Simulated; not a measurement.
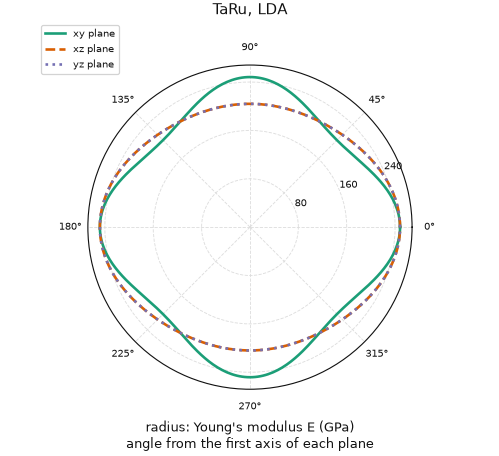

The figure shows the Young's modulus as a function of direction in the xy, xz and yz planes for TaRu, space group P4/mmm (No. 123).

Starting cell:
```yaml
crystal:
  lattice:
    - [3.00601, 0.00000, 0.00000]
    - [0.00000, 3.00601, 0.00000]
    - [0.00000, 0.00000, 3.36163]
  atoms:
    - { symbol: Ta, position: [0.50000, 0.50000, 0.50000] }
    - { symbol: Ru, position: [0.00000, 0.00000, 0.00000] }
```

Method: elastic stress-strain coefficients at zero temperature from small strains of the given cell, Voigt order xx yy zz yz xz xy, Cartesian axes of the cell vectors; plane waves with PAW datasets, Γ-centred k mesh. Level: LDA, no spin polarisation.

- wave cutoff: 420 eV
- k mesh: 14×14×12
- occupations: Fermi–Dirac
- smearing width: 0.15 eV
- ions: relaxed
- strain amplitude: 0.005

This calculation gives: bulk modulus 286.1 GPa, shear modulus 78.8 GPa, least Young's modulus over all directions 203.5 GPa and largest 248.3 GPa.

Now the level changes from LDA to r2SCAN, and the cell is that level's own (15.74 against 15.19 Å³/atom). The second calculation uses wave cutoff 500.0 eV. How do these quantities change?

The bulk modulus falls from 286.1 to 268.2 GPa (−6.3 %), the shear modulus rises from 78.8 to 80.7 GPa (+2.4 %), the least Young's modulus over all directions falls from 203.5 to 199.8 GPa (−1.8 %) and the largest rises from 248.3 to 269.1 GPa (+8.4 %).

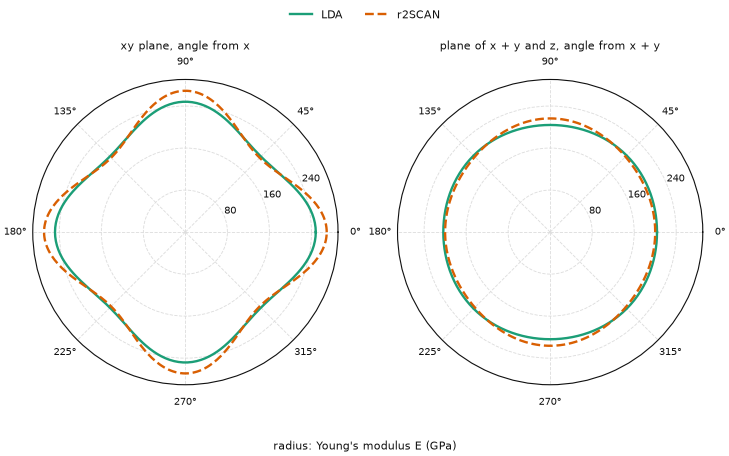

The two results together.

For both, limits of the calculation: metal sensitive to the k mesh.

Wall time of the runs with 2 atoms in the input: LDA elastic-constant run, 2.1 min; r2SCAN elastic-constant run, 5 min. They ran on one thread of Intel Xeon 6975P-C (Granite Rapids). Launch command: `dft run input.yaml --threads 1 --pin off --max-ram 3072MiB --backend cpu --events-out ev --progress --plain --runs-dir out`. This isn't a like-for-like benchmark. The hosts were shared with other jobs. The program was a development build.
